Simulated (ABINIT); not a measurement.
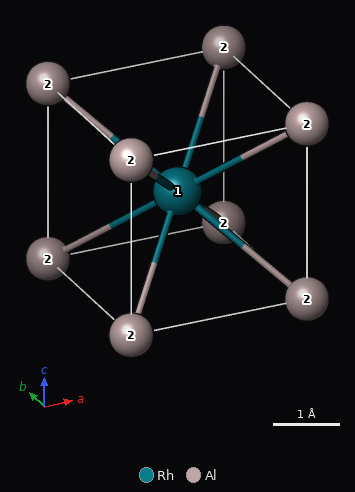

**Figure 1.** The input geometry (ball-and-stick view of the cell of the calculation, seen at an oblique angle; atoms are numbered from 1 in the order of the input).

Single-point calculation, with input and output: AlRh

AlRh (Pm-3m, 2 atoms in the cell), computed with Kohn-Sham DFT of a periodic cell, LDA, PseudoDojo NC SR LDA v0.4.1 standard, no spin polarisation (ABINIT 10.8.3).

The structure derives from a Materials Project entry.

## Output
```
.Version 10.8.3 of ABINIT
 Symmetries : space group Pm -3 m (#221); Bravais cP (primitive cubic)
================================================================================
 Values of the parameters that define the memory need of the present run
     intxc =       0    ionmov =       0      iscf =       7    lmnmax =       6
     lnmax =       6     mgfft =      36  mpssoang =       3    mqgrid =    3001
     natom =       2  nloc_mem =       1    nspden =       1   nspinor =       1
    nsppol =       1      nsym =      48    n1xccc =    2501    ntypat =       2
    occopt =       3   xclevel =       1
       mpw =        2179          nfft =       46656          nkpt =          20
================================================================================
================================================================================

--------------------------------------------------------------------------------
------------- Echo of variables that govern the present computation ------------
--------------------------------------------------------------------------------
 -outvars: echo values of preprocessed input variables --------
            acell      1.8897261259E+00  1.8897261259E+00  1.8897261259E+00 Bohr
              amu      1.02905500E+02  2.69815390E+01
             ecut      4.00000000E+01 Hartree
           enunit           2
              ixc           7
         kptrlatt        7    0    0      0    7    0      0    0    7
          kptrlen      3.93842684E+01
            natom           2
            nband          14
            ngfft          36      36      36
             nkpt          20
            nstep         100
             nsym          48
           ntypat           2
           occopt           3
        prtebands           0
           prteig           0
           prtelf           1
           prtpot           1
         prtvclmb           1
           prtvha           1
            prtwf           0
            rprim      2.9773224700E+00  0.0000000000E+00  0.0000000000E+00
                       0.0000000000E+00  2.9773224700E+00  0.0000000000E+00
                       0.0000000000E+00  0.0000000000E+00  2.9773224700E+00
          spgroup         221
           tolvrs      1.00000000E-10
           tsmear      1.83746611E-03 Hartree
            typat      1  2
           xangst      1.4886612350E+00  1.4886612350E+00  1.4886612350E+00
                       0.0000000000E+00  0.0000000000E+00  0.0000000000E+00
            xcart      2.8131620284E+00  2.8131620284E+00  2.8131620284E+00
                       0.0000000000E+00  0.0000000000E+00  0.0000000000E+00
             xred      5.0000000000E-01  5.0000000000E-01  5.0000000000E-01
                       0.0000000000E+00  0.0000000000E+00  0.0000000000E+00
            znucl       45.00000   13.00000

================================================================================

 chkinp: Checking input parameters for consistency.

================================================================================
== DATASET  1 ==================================================================

--- !DatasetInfo
iteration_state: {dtset: 1, }
dimensions: {natom: 2, nkpt: 20, mband: 14, nsppol: 1, nspinor: 1, nspden: 1, mpw: 2179, }
cutoff_energies: {ecut:  40.0, pawecutdg:  -1.0, }
electrons: {nelect:   2.00000000E+01, charge:   0.00000000E+00, occopt:   3.00000000E+00, tsmear:   1.83746611E-03, }
meta: {optdriver: 0, ionmov: 0, optcell: 0, iscf: 7, paral_kgb: 0, }
...

 Exchange-correlation functional for the present dataset will be:
  LDA: Perdew-Wang 92 LSD fit to Ceperley-Alder data - ixc=7
  J.P.Perdew and Y.Wang, PRB 45, 13244 (1992)

 Real(R)+Recip(G) space primitive vectors, cartesian coordinates (Bohr,Bohr^-1):
 R(1)=  5.6263241  0.0000000  0.0000000  G(1)=  0.1777359  0.0000000  0.0000000
 R(2)=  0.0000000  5.6263241  0.0000000  G(2)=  0.0000000  0.1777359  0.0000000
 R(3)=  0.0000000  0.0000000  5.6263241  G(3)=  0.0000000  0.0000000  0.1777359
 Unit cell volume ucvol=  1.7810423E+02 bohr^3
 Angles (23,13,12)=  9.00000000E+01  9.00000000E+01  9.00000000E+01 degrees

 getcut: wavevector=  0.0000  0.0000  0.0000  ngfft=  36  36  36
         ecut(hartree)=     40.000   => boxcut(ratio)=   2.24741

 getcut : COMMENT -
  Note that boxcut > 2.2 ; recall that boxcut=Gcut(box)/Gcut(sphere) = 2
  is sufficient for exact treatment of convolution.
  Such a large boxcut is a waste : you could raise ecut
  e.g. ecut=   50.508594 Hartrees makes boxcut=2

--- Pseudopotential description ------------------------------------------------
- pspini: atom type   1  psp file is ./Rh.upf
12 -1012 2 -1 1530                            pspcod,pspxc,lmax,lloc,mmax
     nproj     2     2     2

- pspini: atom type   2  psp file is ./Al.upf
12 -1012 2 -1 1854                            pspcod,pspxc,lmax,lloc,mmax
     nproj     2     2     2

   4.43350986E+02                                ecore*ucvol(ha*bohr**3)
--------------------------------------------------------------------------------

================================================================================

--- !BeginCycle
iteration_state: {dtset: 1, }
solver: {iscf: 7, nstep: 100, nline: 4, wfoptalg: 0, }
tolerances: {tolvrs: 1.00E-10, }
...

     iter   Etot(hartree)      deltaE(h)  residm     vres2
 ETOT  1  -119.55731768265    -1.196E+02 1.928E-01 3.411E+02
 ETOT  2  -119.45717883005     1.001E-01 1.036E-01 1.476E+03
 ETOT  3  -119.76458668792    -3.074E-01 2.208E-02 1.375E+01
 ETOT  4  -119.76712150585    -2.535E-03 1.446E-03 1.313E-02
 ETOT  5  -119.76711767201     3.834E-06 3.910E-04 4.708E-02
 ETOT  6  -119.76712641179    -8.740E-06 7.898E-04 3.140E-04
 ETOT  7  -119.76712647966    -6.787E-08 4.719E-04 1.895E-06
 ETOT  8  -119.76712648005    -3.868E-10 1.021E-03 4.918E-08
 ETOT  9  -119.76712648006    -1.607E-11 4.846E-04 7.222E-10
 ETOT 10  -119.76712648006    -2.359E-12 9.810E-04 4.371E-13

 At SCF step   10       vres2   =  4.37E-13 < tolvrs=  1.00E-10 =>converged.

 Compute ELF
--------------------------------------------------------------------------------

 Compute kinetic energy density

 Compute gradient of the electron density
 Electron Localization Function (ELF) [min:0;max:1]
)     Maximum=    8.0947E-01  at reduced coord.    0.5833    0.6111    0.6111
)     Minimum=    1.5376E-06  at reduced coord.    0.0000    0.0000    0.0000
   Integrated=    6.6515E+01

--------------------------------------------------------------------------------
 End of ELF section

 Cartesian components of stress tensor (hartree/bohr^3)
  sigma(1 1)=  2.45097594E-04  sigma(3 2)=  0.00000000E+00
  sigma(2 2)=  2.45097594E-04  sigma(3 1)=  0.00000000E+00
  sigma(3 3)=  2.45097594E-04  sigma(2 1)=  0.00000000E+00

--- !ResultsGS
iteration_state: {dtset: 1, }
comment   : Summary of ground state results
lattice_vectors:
- [  5.6263241,   0.0000000,   0.0000000, ]
- [  0.0000000,   5.6263241,   0.0000000, ]
- [  0.0000000,   0.0000000,   5.6263241, ]
lattice_lengths: [   5.62632,    5.62632,    5.62632, ]
lattice_angles: [ 90.000,  90.000,  90.000, ] # degrees, (23, 13, 12)
lattice_volume:   1.7810423E+02
convergence: {deltae: -2.359E-12, res2:  4.371E-13, residm:  9.810E-04, diffor: null, }
etotal    :  -1.19767126E+02
entropy   :   0.00000000E+00
fermie    :   4.95569834E-01
cartesian_stress_tensor: # hartree/bohr^3
- [  2.45097594E-04,   0.00000000E+00,   0.00000000E+00, ]
- [  0.00000000E+00,   2.45097594E-04,   0.00000000E+00, ]
- [  0.00000000E+00,   0.00000000E+00,   2.45097594E-04, ]
pressure_GPa:  -7.2110E+00
xred      :
- [  5.0000E-01,   5.0000E-01,   5.0000E-01, Rh]
- [  0.0000E+00,   0.0000E+00,   0.0000E+00, Al]
cartesian_forces: # hartree/bohr
- [ -0.00000000E+00,  -0.00000000E+00,  -0.00000000E+00, ]
- [ -0.00000000E+00,  -0.00000000E+00,  -0.00000000E+00, ]
force_length_stats: {min:   0.00000000E+00, max:   0.00000000E+00, mean:   0.00000000E+00, }
...

 Integrated electronic density in atomic spheres:
 ------------------------------------------------
 Atom  Sphere_radius  Integrated_density
    1        2.00000         14.15927454
    2        2.00000          0.96683783
================================================================================

 ----iterations are completed or convergence reached----

 Mean square residual over all n,k,spin=   41.242E-07; max=  98.096E-05
 reduced coordinates (array xred) for    2 atoms
       0.500000000000      0.500000000000      0.500000000000
       0.000000000000      0.000000000000      0.000000000000
 rms dE/dt=  0.0000E+00; max dE/dt=  0.0000E+00; dE/dt below (all hartree)
    1       0.000000000000      0.000000000000      0.000000000000
    2       0.000000000000      0.000000000000      0.000000000000

 cartesian coordinates (angstrom) at end:
    1      1.48866123500000     1.48866123500000     1.48866123500000
    2      0.00000000000000     0.00000000000000     0.00000000000000

 cartesian forces (hartree/bohr) at end:
    1     -0.00000000000000    -0.00000000000000    -0.00000000000000
    2     -0.00000000000000    -0.00000000000000    -0.00000000000000
 frms,max,avg= 0.0000000E+00 0.0000000E+00   0.000E+00  0.000E+00  0.000E+00 h/b

 cartesian forces (eV/Angstrom) at end:
    1     -0.00000000000000    -0.00000000000000    -0.00000000000000
    2     -0.00000000000000    -0.00000000000000    -0.00000000000000
 frms,max,avg= 0.0000000E+00 0.0000000E+00   0.000E+00  0.000E+00  0.000E+00 e/A
 length scales=  1.889726125908  1.889726125908  1.889726125908 bohr
              =  1.000000000000  1.000000000000  1.000000000000 angstroms
 Fermi (or HOMO) energy (hartree) =   0.49557   Average Vxc (hartree)=  -0.47164
 Eigenvalues (hartree) for nkpt=  20  k points:
 kpt#   1, nband= 14, wtk=  0.00292, kpt=  0.0000  0.0000  0.0000 (reduced coord)
  -2.39460   -1.21590   -1.21590   -1.21590    0.09944    0.31475    0.31475    0.43544
   0.43544    0.43544    0.68187    0.68187    0.68187    0.85276
      occupation numbers for kpt#   1
   2.00000    2.00000    2.00000    2.00000    2.00000    2.00000    2.00000    2.00000
   2.00000    2.00000    0.00000    0.00000    0.00000    0.00000
 prteigrs : prtvol=0 or 1, do not print more k-points.

 Fermi (or HOMO) energy (eV) =  13.48514   Average Vxc (eV)= -12.83389
 Eigenvalues (   eV  ) for nkpt=  20  k points:
 kpt#   1, nband= 14, wtk=  0.00292, kpt=  0.0000  0.0000  0.0000 (reduced coord)
 -65.16036  -33.08646  -33.08646  -33.08646    2.70582    8.56485    8.56485   11.84897
  11.84897   11.84897   18.55469   18.55469   18.55469   23.20466
 prteigrs : prtvol=0 or 1, do not print more k-points.

--- !EnergyTerms
iteration_state     : {dtset: 1, }
comment             : Components of total free energy in Hartree
kinetic             :  3.98335296712397E+01
hartree             :  2.87997729559556E+01
xc                  : -2.00676419408246E+01
Ewald energy        : -8.24083458813135E+01
psp_core            :  2.48927829033134E+00
local_psp           : -9.56326360107754E+01
non_local_psp       :  7.21905858782348E+00
internal            : -1.19766984327563E+02
'-kT*entropy'       : -1.42152500398605E-04
total_energy        : -1.19767126480064E+02
total_energy_eV     : -3.25902953822028E+03
band_energy         : -7.91229271210657E+00
...

 Cartesian components of stress tensor (hartree/bohr^3)
  sigma(1 1)=  2.45097594E-04  sigma(3 2)=  0.00000000E+00
  sigma(2 2)=  2.45097594E-04  sigma(3 1)=  0.00000000E+00
  sigma(3 3)=  2.45097594E-04  sigma(2 1)=  0.00000000E+00

-Cartesian components of stress tensor (GPa)         [Pressure= -7.2110E+00 GPa]
- sigma(1 1)=  7.21102019E+00  sigma(3 2)=  0.00000000E+00
- sigma(2 2)=  7.21102019E+00  sigma(3 1)=  0.00000000E+00
- sigma(3 3)=  7.21102019E+00  sigma(2 1)=  0.00000000E+00

== END DATASET(S) ==============================================================
================================================================================

 -outvars: echo values of variables after computation  --------
            acell      1.8897261259E+00  1.8897261259E+00  1.8897261259E+00 Bohr
           etotal     -1.1976712648E+02
            fcart     -0.0000000000E+00 -0.0000000000E+00 -0.0000000000E+00
                      -0.0000000000E+00 -0.0000000000E+00 -0.0000000000E+00
            rprim      2.9773224700E+00  0.0000000000E+00  0.0000000000E+00
                       0.0000000000E+00  2.9773224700E+00  0.0000000000E+00
                       0.0000000000E+00  0.0000000000E+00  2.9773224700E+00
           strten      2.4509759437E-04  2.4509759437E-04  2.4509759437E-04
                       0.0000000000E+00  0.0000000000E+00  0.0000000000E+00
           xangst      1.4886612350E+00  1.4886612350E+00  1.4886612350E+00
                       0.0000000000E+00  0.0000000000E+00  0.0000000000E+00
             xred      5.0000000000E-01  5.0000000000E-01  5.0000000000E-01
                       0.0000000000E+00  0.0000000000E+00  0.0000000000E+00
 Calculation completed.
```

This output came from the following input.

## Input
```
pp_dirpath "./"
pseudos "Rh.upf, Al.upf"

acell 3*1.0 Angstrom
rprim
     2.9773224700     0.0000000000     0.0000000000
     0.0000000000     2.9773224700     0.0000000000
     0.0000000000     0.0000000000     2.9773224700
ntypat 2
znucl 45 13
natom 2
typat 1 2
xred
     0.5000000000     0.5000000000     0.5000000000
     0.0000000000     0.0000000000     0.0000000000

ecut 40.0

kptopt 1
ngkpt 7 7 7
nshiftk 1
shiftk 0.0 0.0 0.0

ixc 7

nband 14
occopt 3
tsmear 0.05 eV

nstep 100
tolvrs 1.0e-10

iomode 3
prtwf 0
prteig 0
prtebands 0
enunit 2
prtden 1
prtvha 1
prtvclmb 1
prtpot 1
prtelf 1
```

Launched with:
```bash
abinit run.abi > log 2>&1
```

## Results in brief

- outcome: converged
- space group (tolerance 0.01 Å): Pm-3m (221)
- electrons treated: 20
- free energy: −3259.0295 eV
- Fermi energy: 13.485 eV
- gap on the k-point mesh: none (metallic)
- pressure: −7.21 GPa
- largest force (length of the vector): under 0.001 eV/Å
- hardware: 1 thread of Intel Xeon @ 2.50GHz (Skylake/Cascade Lake), 189 GiB of memory available, shared host
- wall time: 46 s
- peak memory: 0.07 GiB

## Notes

Points of doubt noted for this run: cutoff too low for stress. The cell is under a tension of 7.2 GPa at this level, so it is not at its volume of zero pressure.
